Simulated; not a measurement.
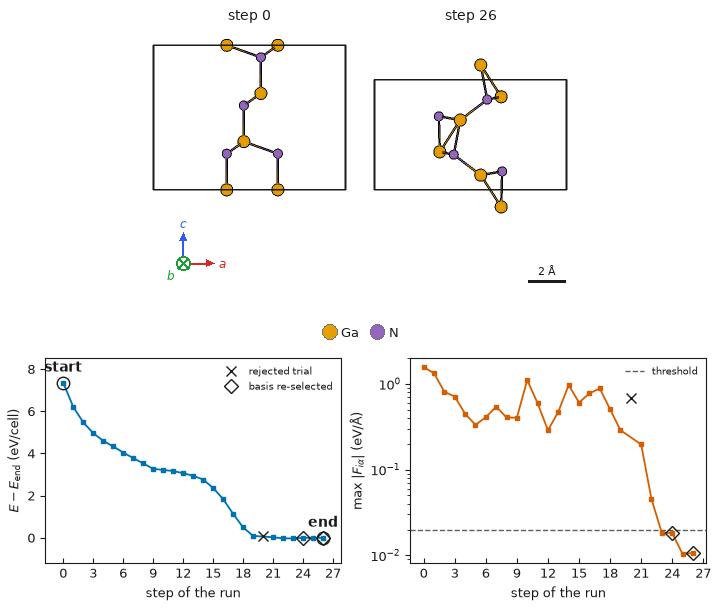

First and last geometry of a relaxation of a wire of composition GaN, with the history of the run. The picture is a ball-and-stick view of the cell of the calculation, with the vacuum cut short, seen along the b axis.

Case: wire along [1 1 1], 12 atoms a period.

These are results of DFT PBE, scalar-relativistic, plane waves, PAW, not measurements. Set-up: plane-wave cutoff 420 eV; k-point mesh 1 × 1 × 4; occupations gaussian; smearing width 0.05 eV; collinear spin; cell relaxed at fixed a, b, alpha, beta, gamma; force threshold 0.02 eV/Å; at most 45 steps.

Question: Read the history and describe the run.

Answer: It converged. The largest moves relative to the centre of the atoms, 1.97 Å, are those of Ga atoms. By element the largest moves are Ga 1.97 Å, N 1.50 Å. Along the periodic axis the drawn cell goes c 7.878 → 6.003 Å (−23.8 %). Near-neighbour distances that change, for instance: Ga–N 3.771 → 1.935 Å, Ga–N 1.970 → 3.562 Å, Ga–Ga 3.216 → 2.566 Å, Ga–N 1.970 → 1.864 Å. New near contacts form, among them: Ga–N (3.77 → 1.93 Å), Ga–N (3.77 → 1.94 Å). Near contacts open, among them: Ga–N (1.97 → 3.56 Å). Among the angles between lasting bonds that change: Ga–N–Ga 109.5° → 82.2°, Ga–N–Ga 109.5° → 83.0°, N–Ga–N 109.5° → 134.8°. Over 23 accepted moves (26 points after the start) the energy falls by 7.357 eV per cell of the calculation. Largest force component: 1.6 eV/Å at the start, 0.011 eV/Å at the end. The line search rejected the trial step at point 20 of the run, counted from 0. The SCF was repeated twice at an unchanged geometry on a basis and grid sized afresh for the cell, which shifted the energy by 27.8 meV per cell of the calculation at most. The program noted that the starting moments weren't kept. The run may lie on a higher electronic state than the lowest, so the end point isn't shown to be the ground-state structure.

```
step  E − E(0), meV/atom  largest force component, eV/Å                      note
   0                0.00                         1.5713                          
   1              -95.13                         1.3307                          
   2             -156.73                         0.8095                          
   3             -199.18                         0.7121                          
   4             -229.43                         0.4485                          
   5             -251.87                         0.3330                          
   6             -275.96                         0.4080                          
   7             -297.78                         0.5427                          
   8             -318.97                         0.4061                          
   9             -340.10                         0.4032                          
  10             -345.05                         1.1087                          
  11             -348.96                         0.5956                          
  12             -357.54                         0.2882                          
  13             -367.80                         0.4710                          
  14             -382.60                         0.9711                          
  15             -415.79                         0.6067                          
  16             -459.62                         0.7749                          
  17             -518.08                         0.8858                          
  18             -571.33                         0.5070                          
  19             -605.24                         0.2887                          
  20             -604.10                         0.6864                  rejected
  21             -610.70                         0.1969                          
  22             -615.08                         0.0453                          
  23             -615.32                         0.0183                          
  24             -613.00                         0.0182  same geometry, new basis
  25             -613.37                         0.0104                          
  26             -613.12                         0.0107  same geometry, new basis
```

Cost: the PBE cell relaxation behind this (12 atoms in its input) took 5.2 min of wall time on 4 threads of Intel Xeon 6975P-C (Granite Rapids), with a peak memory of 2.2 GiB. Command: `dft run input.yaml --threads 4 --pin off --max-ram 11264MiB --backend cpu --events-out ev --progress --plain --runs-dir out`. The host was shared, so the time is rough. The program was a development build.
